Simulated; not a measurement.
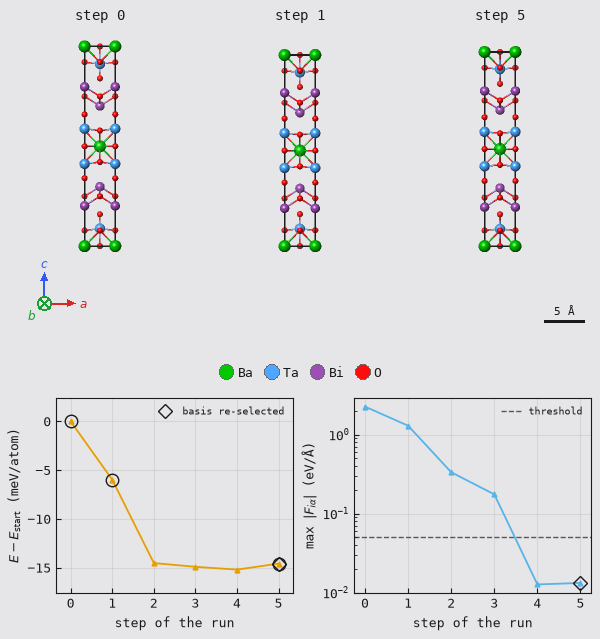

Frames of a relaxation of a crystal of BaTa$_{2}$Bi$_{2}$O$_{9}$ (set up in I4/mmm) (coarse preliminary run), marked on the history of the run. A ball-and-stick model of the conventional cell (2 times the calculation's cell), seen along the b axis. Lengths and directions refer to the drawn axes.

All numbers below come from an electronic-structure code, DFT PBE+D3(BJ), scalar-relativistic, plane waves, PAW. (plane-wave cutoff 420 eV; k-point mesh 8 × 8 × 8; occupations gaussian; smearing width 0.1 eV; no spin polarisation; cell and atoms relaxed; force threshold 0.05 eV/Å; at most 70 steps)

> What happens along the run?

The largest moves relative to the cell, 0.11 Å, are those of O atoms. Largest moves by element: O 0.11 Å, Bi 0.03 Å, Ta 0.02 Å. Ba stays in place. The drawn cell changes as follows: a = b 3.926 → 3.946 Å (+0.5 %), c 25.587 → 24.880 Å (−2.8 %); the volume changes by −1.8 %. Some distances before and after: O–Ta 2.252 → 2.205 Å, O–Ta 1.834 → 1.876 Å, Ba–Ta 3.575 → 3.557 Å, Ba–O 2.776 → 2.790 Å. Bond angles that change, for instance: O–Ta–O 166.2° → 169.4°, Ta–O–Ta 166.2° → 169.4°. The space group stays I4/mmm (No. 139). After 4 accepted moves (5 points after the start) the energy has fallen by 14.6 meV per atom. Largest force component: 2.3 eV/Å at the start, 0.013 eV/Å at the end. Pressure: 1.10 GPa at the start and −0.13 GPa at the end. At 1 point the geometry stayed and the basis and grid were re-selected for the new cell (energy shift of 0.6 meV per atom at most each time). The run took 3.1 min on 2 threads of Arm Neoverse V2, with other jobs on the host, peak memory 0.96 GiB. Energy changes below include the shifts from bases selected anew. From step 0 to 1: O atoms move most (0.19 Å), volume −4.1 %, energy −6.0 meV per atom. From step 1 to 5: O atoms move most (0.08 Å), volume +2.4 %, energy −8.6 meV per atom.

```
step  E − E(0), meV/atom  largest force component, eV/Å  pressure, GPa  volume, Å³/atom                      note
   0                0.00                         2.2550           1.10           14.089                          
   1               -5.98                         1.2919           0.82           13.515                          
   2              -14.51                         0.3329          -0.19           13.846                          
   3              -14.89                         0.1748          -0.17           13.858                          
   4              -15.18                         0.0127          -0.05           13.837                          
   5              -14.57                         0.0132          -0.13           13.837  same geometry, new basis
```
